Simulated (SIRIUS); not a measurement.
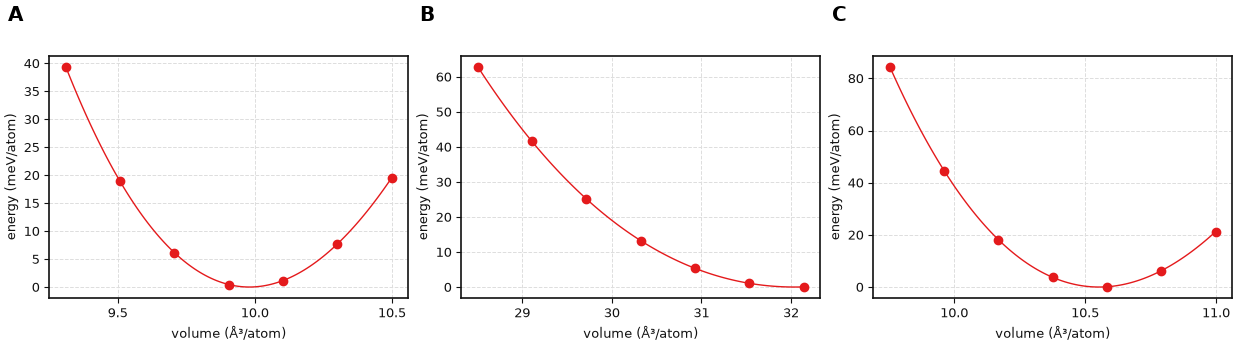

Each panel shows the energy against volume for one of these solids: HfB₂, P6/mmm (No. 191); Pb, Fm-3m (No. 225); WC, P-6m2 (No. 187).

Calculation (SIRIUS 7.10.0): plane-wave DFT, no spin polarisation; energies at scaled volumes of the given cell, shape and fractions fixed, counted from the fit's minimum, third-order Birch-Murnaghan fit. Level: PBE.

Match the panels to the solids.

A is HfB₂ (energy from 0.43 meV/atom to 39.42 meV/atom, V0 9.98 Å³/atom, B0 252 GPa); B is Pb (energy from 0.04 meV/atom to 62.92 meV/atom, V0 32.04 Å³/atom, B0 41.6 GPa); C is WC (energy from 0.10 meV/atom to 84.51 meV/atom, V0 10.55 Å³/atom, B0 389 GPa).

For HfB₂, limits of the calculation: coarse k mesh; the atomic fractions, and in a volume scan the shape, are frozen while scaling, which makes layered, chain and framework solids too stiff.

For Pb, limits of the calculation: the fit and the printed pressures may not fully agree, or the minimum may lie near the end of the range; spin-orbit coupling left out, heavy elements.

For WC, limits of the calculation: coarse k mesh; the atomic fractions, and in a volume scan the shape, are frozen while scaling, which makes layered, chain and framework solids too stiff.

Cost: 3 timed runs behind this needed 90 s to 1.9 min of wall time each, on one thread of Arm Neoverse V1 or Arm Neoverse V2. The hosts were shared with other jobs.
